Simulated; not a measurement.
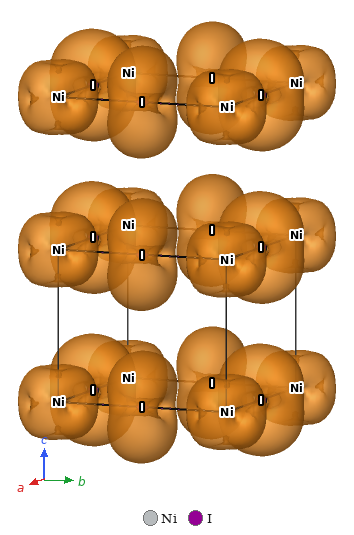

*NiI₂. Isosurface of the magnetisation density (up minus down) at +0.006 e/Å³ (orange), seen slightly off an axis. Sticks mark near contacts.*

Space group P4/mmm; changed on purpose from its base cell (Cu replaced by Ni, lengths x 0.988, strained and moved within the space group); spin-polarised.

Method: DFT PBE+D3(BJ), scalar-relativistic, plane waves, PAW.

```xyz
3
Lattice="5.0728 0.0000 0.0000 0.0000 5.0728 0.0000 0.0000 0.0000 4.2980" Properties=species:S:1:pos:R:3 pbc="T T T"
Ni    0.0000    0.0000    0.0000
I     0.0000    2.5364    0.0000
I     2.5364    0.0000    0.0000
```

**Which atoms carry the moments, and with what signs?**

The largest spin moments sit on Ni: +0.7 μB in one cell of 3 atoms, with smaller moments on other sites: I (up to +0.08 μB): parallel moments (a ferromagnetic arrangement) in this solution. The cell of the calculation (3 atoms) carries 1.0 μB of net spin moment.

Run time: the PBE+D3(BJ) single point behind this (3 atoms in its input) took 73 s of wall time on one thread of Arm Neoverse V1, with a peak memory of 0.68 GiB. The host was shared, and the program was a development build.
